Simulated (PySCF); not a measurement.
**Ge: one change and its effect**

System: Ge (Fd-3m, 2 atoms in the cell).
Method of run 1: Kohn-Sham DFT of a periodic cell in Gaussian orbitals, LDA, DZVP-MOLOPT-SR/GTH-PBE, no spin polarisation (PySCF 2.14.0).

The structure derives from an entry of the Crystallography Open Database. Its volume is 0.96 times that of the source entry. Text and figures count atoms from 1; the logs count them from 0 in places.

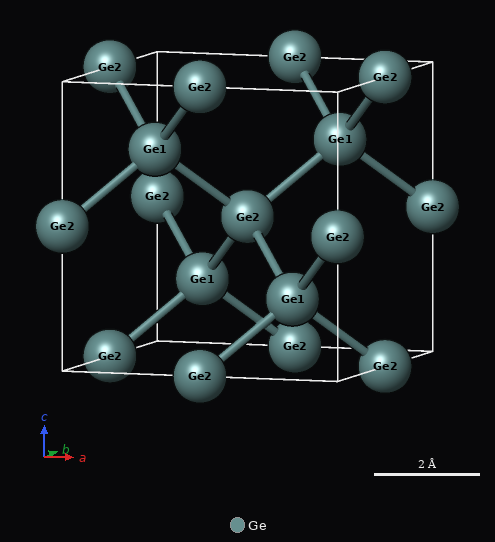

Figure 1. The structure (ball-and-stick view of the cell 4 times as large as that of the calculation, set on its symmetry axes, seen slightly off an axis; atoms are numbered from 1 in the order of the input). An atom can appear more than once, as a periodic image.

### The input, run 1
```python
import json
import numpy as np
from pyscf.pbc import gto, scf, dft, df

cell = gto.Cell()
cell.a = '''
  0.0000000000    2.7906767997    2.7906767997
  2.7906767997    0.0000000000    2.7906767997
  2.7906767997    2.7906767997    0.0000000000'''
cell.atom = '''
Ge   4.1860151996    4.1860151996    4.1860151996
Ge   2.7906767997    2.7906767997    2.7906767997'''
cell.unit = 'A'
cell.basis = 'DZVP-MOLOPT-SR-GTH-q4'
cell.pseudo = 'GTH-PBE-q4'
cell.ke_cutoff = 112  # hartree
cell.exp_to_discard = 0.02
cell.precision = 1e-08
cell.space_group_symmetry = True
cell.symmorphic = False
cell.max_memory = 5880  # MB
cell.verbose = 4
cell.build()

res = {}
kpts = cell.make_kpts([4, 4, 4], space_group_symmetry=True, time_reversal_symmetry=True)
cell.space_group_symmetry = False  # the mesh holds the operations; no search on the supercells of the integral code
mf = dft.KRKS(cell, kpts, xc='LDA_X,LDA_C_PW')
mf = mf.multigrid_numint()
mf = mf.smearing(sigma=0.00183747, method='fermi')  # hartree
mf.conv_tol = 1e-07
mf.max_cycle = 60

mf.kernel()
res.update(converged=bool(mf.converged), e_tot=mf.e_tot, nelec=cell.nelectron, nao=cell.nao, mesh=list(map(int, cell.mesh)), a=cell.lattice_vectors().tolist(), coords=cell.atom_coords().tolist(),
           mo_energy=[np.real(x).tolist() for x in mf.mo_energy], mo_occ=[np.real(x).tolist() for x in mf.mo_occ])
res.update(e_free=mf.e_free, e_zero=mf.e_zero)
res.update(kpts=kpts.kpts_scaled_ibz.tolist(), weights=kpts.weights_ibz.tolist())
res['parts'] = {k: float(np.real(v)) for k, v in mf.scf_summary.items() if np.isscalar(v)}
json.dump(res, open('results.json', 'w'))
if not mf.converged:
    raise SystemExit('SCF not converged')

print('levels (eV)')
for i, kp in enumerate(res['kpts'][:40]):
    print('k %7.4f %7.4f %7.4f  ' % tuple(kp), ' '.join('%.3f' % (x * 27.211386) for x in res['mo_energy'][i][:9]))

mf = mf.to_khf()  # unfold to the whole mesh
kpts = mf.kpts
# Mulliken populations
dm, s = np.asarray(mf.make_rdm1()), np.asarray(mf.get_ovlp())
sites = cell.aoslice_by_atom()[:, 2:]
tot = np.einsum('kij,kji->i', dm, s).real / len(kpts)
res['mulliken'] = [cell.atom_charge(i) - tot[a0:a1].sum() for i, (a0, a1) in enumerate(sites)]
print('Mulliken charges', np.round(res['mulliken'], 5))
res['done'] = True
json.dump(res, open('results.json', 'w'))
```

Launched with:
```bash
OMP_NUM_THREADS=4 python -u run.py > log
```

Hardware: 4 threads of Intel Xeon @ 2.50GHz (Skylake/Cascade Lake), 189 GiB of memory available, shared host.

### Output, shortened to warnings, some set-up lines, iterations and results (run 1)
```
k-points in IBZ                         weights
[...]
cycle= 1 E= -7.82125206481037  delta_E= -0.283  |g|= 0.169  |ddm|= 6.76
cycle= 2 E= -7.82513319936673  delta_E= -0.00388  |g|= 0.0525  |ddm|= 3.76
cycle= 3 E= -7.82538728865036  delta_E= -0.000254  |g|= 0.00226  |ddm|= 0.329
cycle= 4 E= -7.82538529077213  delta_E= 2e-06  |g|= 8.42e-06  |ddm|= 0.0183
cycle= 5 E= -7.82538528131353  delta_E= 9.46e-09  |g|= 2.86e-08  |ddm|= 6.75e-05
    sigma = 0.00183747  Optimized mu = 0.240470259139  entropy = 0.0732195924483
nelec by numeric integration = 8.000000000013669
    Total E(T) = -7.82538528136411  Free energy = -7.82551982016864  E0 = -7.82545255076637
Extra cycle  E= -7.82538528136411  delta_E= -5.06e-11  |g|= 7.08e-09  |ddm|= 3.72e-07
converged SCF energy = -7.82538528136411
levels (eV)
k  0.0000  0.0000  0.0000   -6.587 6.444 6.444 6.444 6.901 8.941 8.941 8.941 17.019
k  0.5000  0.5000  0.0000   -2.590 -2.590 3.172 3.172 6.886 6.886 16.385 16.385 19.903
k  0.5000  0.5000  0.5000   -4.411 -1.427 4.965 4.965 6.661 10.161 10.161 15.418 18.526
k  0.7500  0.5000  0.2500   -2.470 -2.470 2.203 2.203 10.987 10.987 11.133 11.133 18.271
k  0.7500  0.7500  0.0000   -5.556 1.747 4.255 4.255 7.302 9.390 12.456 12.456 15.665
k  0.7500  0.7500  0.2500   -4.008 -1.074 2.428 3.882 7.688 10.845 12.186 12.858 17.666
k  0.7500  0.7500  0.5000   -4.648 -0.178 2.256 4.847 8.411 11.294 11.958 12.010 15.951
k  0.7500  0.7500  0.7500   -5.828 1.622 5.502 5.502 7.229 10.086 10.086 12.543 16.819
Mulliken charges [-0. -0.]
```

For run 2 the input was changed thus:
```diff
-mf = dft.KRKS(cell, kpts, xc='LDA_X,LDA_C_PW')
+mf = dft.KRKS(cell, kpts, xc='GGA_X_PBE_R,GGA_C_PBE')
```

Predict how the results change.

The total energies belong to different methods, so their difference says nothing on which is more stable or more accurate. The gap on the mesh goes from 0.22 to 0.33 eV. The functional changes from LDA_X,LDA_C_PW to GGA_X_PBE_R,GGA_C_PBE. The SCF takes 4 iterations against 5.

### Output, shortened to warnings, some set-up lines, iterations and results (run 2)
```
k-points in IBZ                         weights
[...]
cycle= 1 E= -7.84982333266514  delta_E= -0.268  |g|= 0.0679  |ddm|= 6.99
cycle= 2 E= -7.85049589994696  delta_E= -0.000673  |g|= 0.012  |ddm|= 0.441
cycle= 3 E= -7.8505074220464  delta_E= -1.15e-05  |g|= 0.000163  |ddm|= 0.05
cycle= 4 E= -7.85050733580497  delta_E= 8.62e-08  |g|= 2.93e-06  |ddm|= 0.00068
    sigma = 0.00183747  Optimized mu = 0.241780209591  entropy = 0.0343421420977
nelec by numeric integration = 8.000000000013664
    Total E(T) = -7.85050733678775  Free energy = -7.85057043944359  E0 = -7.85053888811567
Extra cycle  E= -7.85050733678775  delta_E= -9.83e-10  |g|= 4.55e-07  |ddm|= 1.38e-05
converged SCF energy = -7.85050733678775
levels (eV)
k  0.0000  0.0000  0.0000   -6.563 6.423 6.423 6.423 6.851 8.989 8.989 8.989 17.037
k  0.5000  0.5000  0.0000   -2.602 -2.602 3.208 3.208 7.127 7.127 16.351 16.351 19.973
k  0.5000  0.5000  0.5000   -4.425 -1.368 4.958 4.958 6.752 10.251 10.251 15.652 18.717
k  0.7500  0.5000  0.2500   -2.494 -2.494 2.311 2.311 11.035 11.035 11.336 11.336 18.309
k  0.7500  0.7500  0.0000   -5.540 1.708 4.280 4.280 7.482 9.480 12.467 12.467 15.707
k  0.7500  0.7500  0.2500   -4.015 -1.079 2.520 3.906 7.877 10.920 12.328 12.899 17.750
k  0.7500  0.7500  0.5000   -4.646 -0.193 2.362 4.848 8.517 11.331 12.040 12.142 16.030
k  0.7500  0.7500  0.7500   -5.811 1.633 5.496 5.496 7.292 10.132 10.132 12.596 16.856
Mulliken charges [-0. -0.]
```

### The two runs side by side

```csv
quantity,run 1,run 2
outcome,converged,converged
free energy per atom (eV),−106.4716,−106.8125
"energy per atom, smearing taken to zero (eV)",−106.4707,−106.8120
gap on the mesh (eV),0.22,0.33
SCF iterations,5,4
irreducible k-points,8,8
basis functions,26,26
wall time (shared host),1.9 min,89 s
```

For run 1: The mesh needn't hold the band edges, so the true gap of this method can differ. The k-point mesh may be coarse for a cell of this size, so the results may not be converged.
